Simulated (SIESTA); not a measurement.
**AlN: 7 runs along one coordinate**

System: AlN (2 atoms in the cell).
Method: Kohn-Sham DFT of a periodic cell, PBEsol, PseudoDojo 0.4 standard, converted to PSML, no spin polarisation (SIESTA 5.4.2).

The 7 runs differ only in the geometry, by an even scaling of the cell at fixed fractional positions. The structure derives from a Materials Project entry.

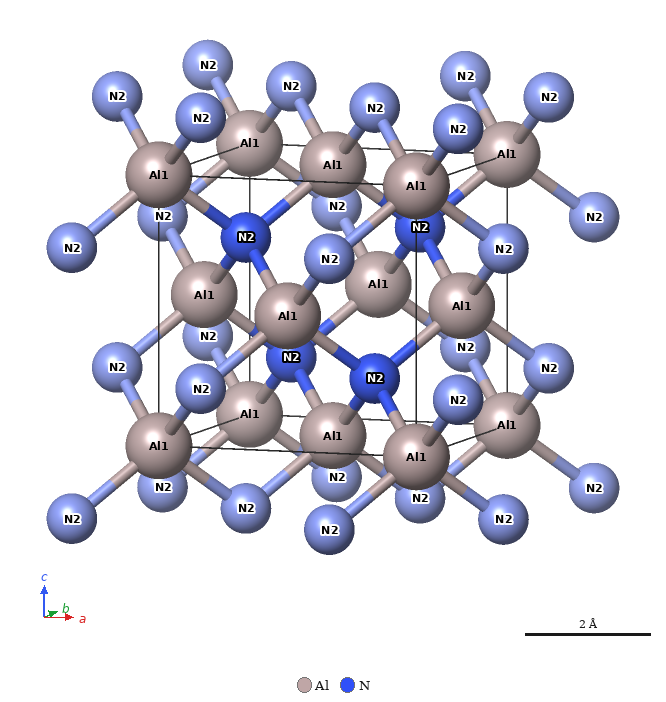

Figure 1. The structure of run 4 (ball-and-stick view of the cell 4 times as large as that of the calculation, set on its symmetry axes, seen slightly off an axis; neighbours outside the cell are drawn fainter; atoms are numbered from 1 in the order of the input).

## Input of run 4
```
SystemName                      AlN
SystemLabel                     AlN
NumberOfSpecies                 2
NumberOfAtoms                   2
%block ChemicalSpeciesLabel
  1  13 Al
  2   7 N
%endblock ChemicalSpeciesLabel

LatticeConstant                 1.0 Ang
%block LatticeVectors
     0.0000000000     2.1839935596     2.1839935596
     2.1839935596     0.0000000000     2.1839935596
     2.1839935596     2.1839935596     0.0000000000
%endblock LatticeVectors
AtomicCoordinatesFormat         Fractional
%block AtomicCoordinatesAndAtomicSpecies
     0.0000000000     0.0000000000     0.0000000000  1  Al
     0.2500000000     0.2500000000     0.2500000000  2  N
%endblock AtomicCoordinatesAndAtomicSpecies

%block kgrid.MonkhorstPack
   10   0   0  0.0
    0  10   0  0.0
    0   0  10  0.0
%endblock kgrid.MonkhorstPack
XC.Functional                   GGA
XC.Authors                      PBEsol
PAO.BasisSize                   DZP
PAO.EnergyShift                 0.002 Ry
Mesh.Cutoff                     800 Ry
OccupationFunction              FD
ElectronicTemperature           0.05 eV
MaxSCFIterations                120
SCF.MustConverge                false
SCF.Mixer.Method                Pulay
SCF.Mixer.Weight                0.25
SCF.Mixer.History               8
SCF.DM.Tolerance                5.0e-05
SCF.H.Tolerance                 1.0e-03 eV
WriteForces                     true
Charge.Mulliken                 end
%block PAO.Basis
  Al 2
  n=3 0 2
    7.312 0.000
  n=3 1 2 P 1
    9.500 0.000
%endblock PAO.Basis
```

Command:
```bash
siesta AlN.fdf > AlN.out 2>&1
```

Lattice vectors (Å) and fractional positions of run 4:
```
   0.000000    2.183994    2.183994
   2.183994    0.000000    2.183994
   2.183994    2.183994    0.000000
Al  0.000000  0.000000  0.000000
N   0.250000  0.250000  0.250000
```

Run 5 differs from it as follows:
```diff
-     0.0000000000     2.1839935596     2.1839935596
-     2.1839935596     0.0000000000     2.1839935596
-     2.1839935596     2.1839935596     0.0000000000
+     0.0000000000     2.1984575146     2.1984575146
+     2.1984575146     0.0000000000     2.1984575146
+     2.1984575146     2.1984575146     0.0000000000
```

## Results, with one run withheld

| run | volume per atom (Å³) | free energy per atom, from the lowest run given (meV) | pressure (GPa) | gap on the mesh (eV) |
| --- | --- | --- | --- | --- |
| 1 | 9.792 | 38.97 | 17.60 | 3.14 |
| 2 | 10.001 | 19.62 | 12.27 | 3.13 |
| 3 | 10.209 | 6.86 | 7.48 | 3.13 |
| 4 | 10.417 | 0.00 | 3.16 | 3.13 |
| 5 | 10.626 | ? | ? | ? |
| 6 | 10.834 | 2.13 | −4.54 | 3.13 |
| 7 | 11.042 | 10.25 | −7.86 | 3.12 |

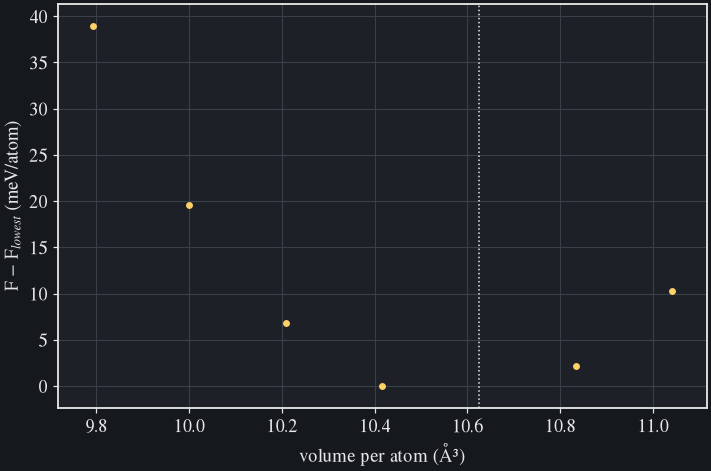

Figure 2. Free energy per atom of the runs given; the dotted line marks run 5.

What should run 5 give?

A cubic polynomial in V^(−2/3) (the Birch–Murnaghan form), fitted to the 6 runs given, misses them by at most 0.01 meV per atom. With x = V^(−2/3) − 0.21033 Å⁻², it reads F = 1.1375 + 1913.9 x + 3.3819e+05 x² − 4.7715e+05 x³ (meV per atom). At run 5 it gives −1.43 meV per atom, and the run itself gives −1.44. The slope of the fit gives a pressure −dF/dV of −0.88 GPa there, and the run prints −0.86 GPa. The fit has its minimum at 10.578 Å³ per atom, where V d²F/dV² gives 198 GPa: the bulk modulus at this level, since symmetry fixes the shape and the positions.

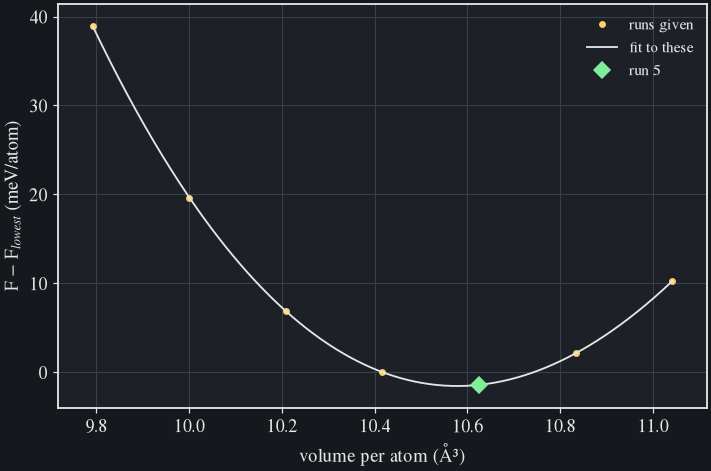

Figure 3. The fit and the withheld run.

## Some lines of the output (run 5)
```
[...]
outcell: Cell volume (Ang**3)        :     21.2512
stepf: Fermi-Dirac step function
siesta: Etot    =      -343.933705
siesta: FreeEng =      -343.933705
        iscf     Eharris(eV)        E_KS(eV)     FreeEng(eV)     dDmax    Ef(eV) dHmax(eV)
siesta: E_KS(eV) =             -346.9965
siesta: E_KS - E_eggbox =      -346.9965
siesta: Etot    =      -346.996467
siesta: FreeEng =      -346.996467
siesta:         Fermi =      -6.798473
siesta: Cell volume =         21.251238 Ang**3
    Orbital volume contribution        =           2.380416 eV
```

Notes: Points of doubt noted for this run: mulliken charges of long orbitals. With a small basis of atomic orbitals these values can differ much from converged plane-wave results.

Timing: 7 timed runs behind this (PBEsol single point; inputs of 2 atoms) needed 78 to 98 s of wall time each (median 87 s), on one thread of Arm Neoverse V2. The hosts were shared with other jobs, which can slow a run.
